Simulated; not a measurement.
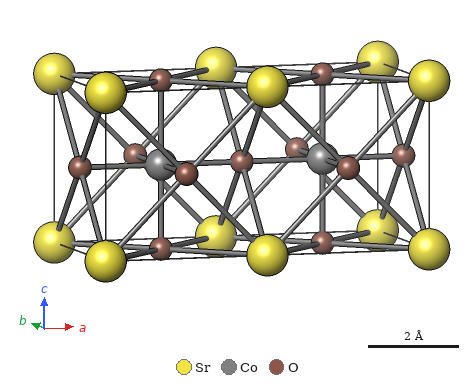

Ball-and-stick drawing of the structure, looking slightly off an axis. The edges of the simulation cell are marked.

```cif
data_structure
_symmetry_space_group_name_H-M 'P 1'
_symmetry_Int_Tables_number 1
_cell_length_a 7.5645
_cell_length_b 3.7822
_cell_length_c 3.7822
_cell_angle_alpha 90.000
_cell_angle_beta 90.000
_cell_angle_gamma 90.000
_cell_volume 108.21
loop_
_atom_site_label
_atom_site_type_symbol
_atom_site_fract_x
_atom_site_fract_y
_atom_site_fract_z
_atom_site_occupancy
Sr1 Sr 0.00000 0.00000 0.00000 1
Sr2 Sr 0.50000 0.00000 0.00000 1
Co1 Co 0.25000 0.50000 0.50000 1
Co2 Co 0.75000 0.50000 0.50000 1
O1 O 0.25000 0.50000 0.00000 1
O2 O 0.75000 0.50000 0.00000 1
O3 O 0.00000 0.50000 0.50000 1
O4 O 0.50000 0.50000 0.50000 1
O5 O 0.25000 0.00000 0.50000 1
O6 O 0.75000 0.00000 0.50000 1
```

Method used: unnamed code, DFT, PAW plane waves, r2SCAN. It ran with plane waves up to 500 eV, Brillouin-zone sampling on a 3×5×5 mesh, tetrahedron occupations, collinear spins.

How large are the site moments, and how do they order?

In the lowest state found: ferromagnetic (within this cell). Site moments: 2 Co +2.2 μB. The net spin moment of the whole cell is 5.8 μB, including what lies between the atoms and on sites without an arrow.

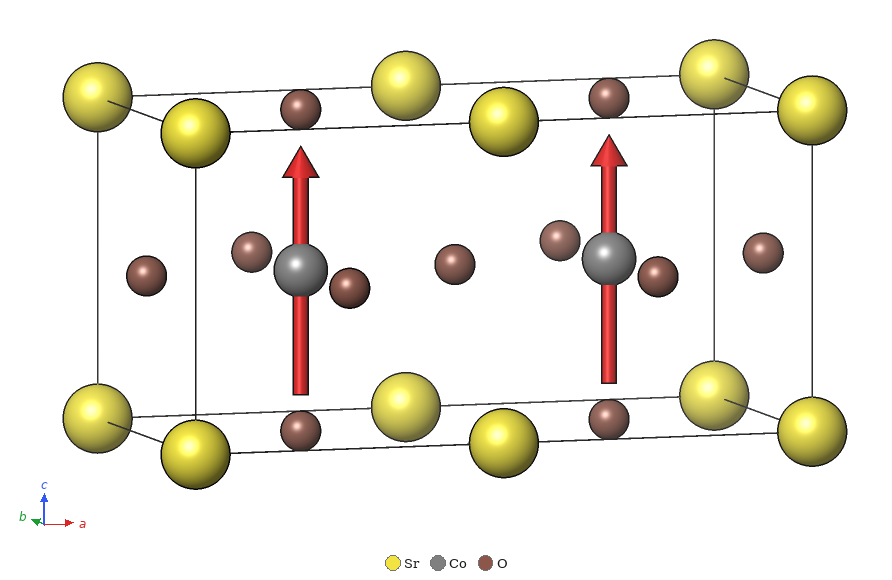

Arrows are the site magnetic moments above 0.25 μB (those induced on non-metal atoms are left out); longer means larger, and red and blue are up and down (without spin-orbit coupling the axis itself is arbitrary).

The model is a structure as deposited in the Crystallography Open Database, scaled to 96.4 % of the listed volume; its atoms and cell weren't optimised. An electronic-structure calculation with the program was run on it.

The run behind this (10 atoms in its input) took 64 s (wall time) on 2 threads (processor not recorded). The program was a development build.
